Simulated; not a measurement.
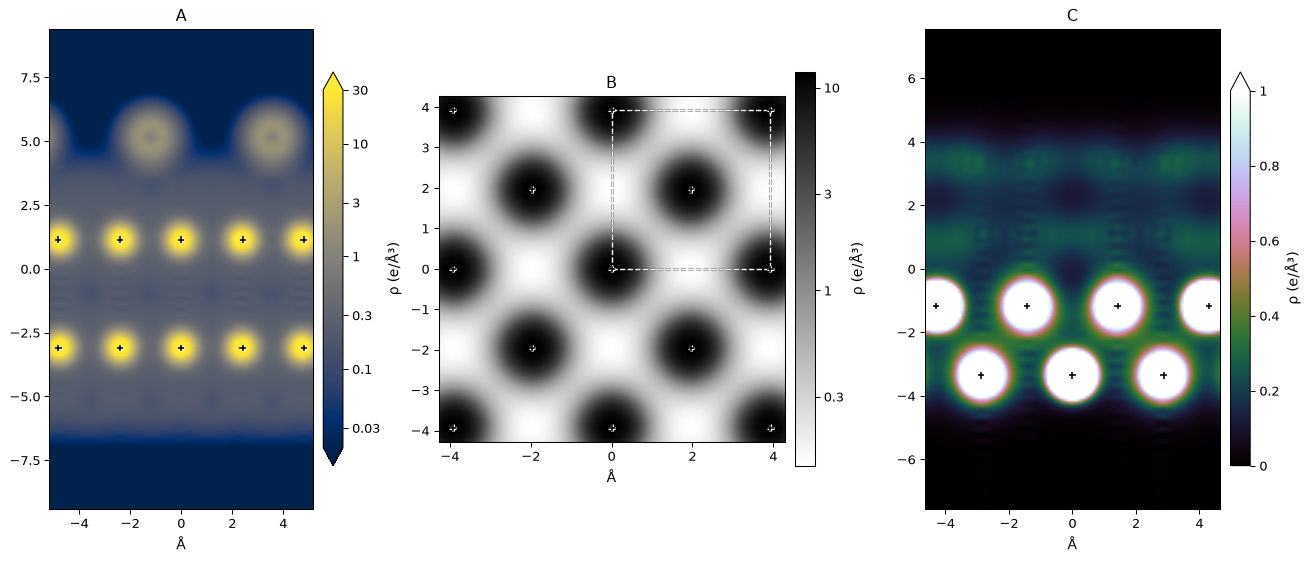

The valence pseudo-density of 3 systems, each on a plane through atoms (crosses mark nuclei in the plane).

All numbers below come from an electronic-structure code, DFT PBE+D3(BJ), scalar-relativistic, plane waves, PAW.

System 1: TiGe₂ (slab), the (110) plane of the calculation cell, a cut from vacuum to vacuum. Relaxed with some atoms or directions held in place (force components of up to 0.6 eV/Å remain); computed without spin polarisation.

```
CELL_PARAMETERS angstrom
4.98596 0.00000 0.00000
-2.49298 4.25496 0.00000
0.00000 0.00000 23.55282
ATOMIC_POSITIONS crystal
Ti 0.00000 0.50000 0.36089
Ge 0.66813 0.83626 0.36089
Ge 0.33187 0.16374 0.36089
Ti 0.50000 0.00000 0.45363
Ge 0.83187 0.66374 0.45363
Ge 0.16813 0.33626 0.45363
Ti 0.50000 0.50000 0.54646
Ge 0.17433 0.83050 0.54939
Ge 0.82567 0.16950 0.54939
Ti 0.00000 0.00000 0.63834
Ge 0.34900 0.66619 0.64618
Ge 0.65100 0.33381 0.64618
```

System 2: Pt, the (001) plane of the conventional cell. Space group Fm-3m.

```yaml
crystal:
  lattice:
    - [3.92850, 0.00000, 0.00000]
    - [0.00000, 3.92850, 0.00000]
    - [0.00000, 0.00000, 3.92850]
  atoms:
    - { symbol: Pt, position: [0.00000, 0.00000, 0.00000] }
    - { symbol: Pt, position: [0.50000, 0.50000, 0.00000] }
    - { symbol: Pt, position: [0.50000, 0.00000, 0.50000] }
    - { symbol: Pt, position: [0.00000, 0.50000, 0.50000] }
```

System 3: Al₁₀Cu₄Cl (slab), the (010) plane of the calculation cell, a cut from vacuum to vacuum. Relaxed with some atoms or directions held in place (force components of up to 0.3 eV/Å remain); computed without spin polarisation.

```yaml
crystal:
  lattice:
    - [4.81038, 0.00000, 0.00000]
    - [-2.40519, 4.21748, 0.00000]
    - [0.00000, 0.00000, 27.43496]
  atoms:
    - { symbol: Al, position: [0.40820, 0.81641, 0.30982] }
    - { symbol: Al, position: [0.09180, 0.18359, 0.30982] }
    - { symbol: Al, position: [0.75000, 0.50000, 0.35846] }
    - { symbol: Cu, position: [0.75000, 0.00000, 0.38669] }
    - { symbol: Cu, position: [0.25000, 0.00000, 0.38669] }
    - { symbol: Al, position: [0.25000, 0.50000, 0.41491] }
    - { symbol: Al, position: [0.91082, 0.82164, 0.46478] }
    - { symbol: Al, position: [0.59509, 0.19018, 0.46351] }
    - { symbol: Al, position: [0.25673, 0.51347, 0.51181] }
    - { symbol: Cu, position: [0.25962, 0.01483, 0.54132] }
    - { symbol: Cu, position: [0.75522, 0.01483, 0.54132] }
    - { symbol: Al, position: [0.76006, 0.52012, 0.57230] }
    - { symbol: Al, position: [0.41024, 0.82048, 0.61869] }
    - { symbol: Al, position: [0.10701, 0.21403, 0.61500] }
    - { symbol: Cl, position: [0.53228, 0.06456, 0.68938] }
```

Which map belongs to which system?

Answer. Panel A is system 3, Al₁₀Cu₄Cl: the plane holds Cu. Cu–Cu (2.38 Å): the density is about 0.38 e/Å³ at the midpoint. Panel B is system 2, Pt: the plane holds Pt. Pt–Pt (2.78 Å): ρ is about 0.37 e/Å³ halfway. Panel C is system 1, TiGe₂: the plane holds Ti and Ge. Ge–Ge (2.62 Å): ρ at the midpoint is about 0.35 e/Å³.

Wall times: PBE+D3(BJ) cell relaxation, 2.1 s on 4 threads; PBE+D3(BJ) relaxation (2 runs, 12 to 15 atoms), 4.4 to 4.8 min each on 2 threads. They ran on various Intel Xeon processors. Launch command of the longest: `dft run input.yaml --threads 2 --pin off --max-ram 5120MiB --backend cpu --events-out ev --progress --plain --runs-dir out`. The times give a sense of scale, and aren't a controlled comparison. The hosts were shared, so the times are rough. The program was a development build.
